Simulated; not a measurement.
System: RbCaH3.

The calculation's input:

```
crystal:
  lattice:
    - [4.5601127858, -0.2400059361, -0.2400059361]
    - [-0.2400059361, 4.5601127858, -0.2400059361]
    - [-0.2400059361, -0.2400059361, 4.5601127858]
  atoms:
    - { symbol: Rb, position: [0.0, 0.0, 0.0] }
    - { symbol: Ca, position: [0.5, 0.5, 0.5] }
    - { symbol: H, position: [0.0, 0.5, 0.5] }
    - { symbol: H, position: [0.5, 0.0, 0.5] }
    - { symbol: H, position: [0.5, 0.5, 0.0] }
basis:
  ecutwfc: 420
kpoints:
  mp_grid: { grid: [6, 6, 6] }
hamiltonian:
  xc: lda
scf:
  occupations: { method: gaussian, width: 0.05 }
output:
  forces: true
  stress: true
  eigenvalues: true
  write_density: true
  write_potential: true
  elf: true
  volumetric_format: npy
```

Launched as:

```sh
dft run input.yaml --threads 1 --pin off --max-ram 2560MiB --backend cpu --events-out ev --progress --plain --runs-dir out
```

Below, planes, directions and counts refer to the conventional cell (a = 6.79 Å, b = 6.79 Å, c = 7.07 Å, α = 90.00°, β = 90.00°, γ = 120.00°).

Space group R-3m; computed pressure about −2 GPa in this cell.

Method: DFT LDA, scalar-relativistic, plane waves, PAW.

What can the converged valence pseudo-density and electron localisation function tell about the bonding?

Answer. Ca–H (2.29 Å): ρ at the midpoint is about 0.23 e/Å³; the ELF climbs to about 1 towards the hydrogen; a hydride-like H with a filled shell, bound largely ionically.
Rb–H (3.06 Å): the density is about 0.08 e/Å³ at the midpoint; the ELF climbs to about 1 towards the hydrogen.

Does the calculation make it a metal, or give it a gap?

Answer. It is gapped, with a Kohn–Sham gap of 2.6 eV on the k-point mesh (the band edges may lie off the mesh, which would make the gap smaller).

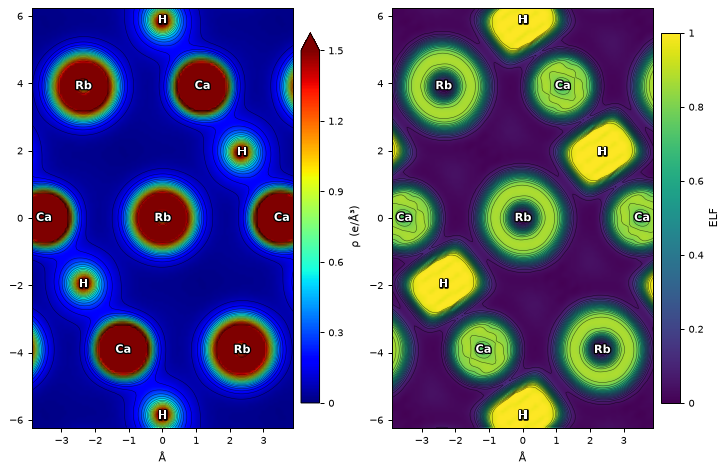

Computed valence pseudo-density and electron localisation function on the (110) plane of the conventional cell, in this order. 

The density is the valence pseudo-density of a PAW calculation; it isn't the true density close to the nuclei.

Time and hardware: a run of the LDA single point behind this (5 atoms in its input) took 4 s on one thread of Arm Neoverse V1, with a peak memory of 0.33 GiB. The host was shared with other jobs. The program was a development build.
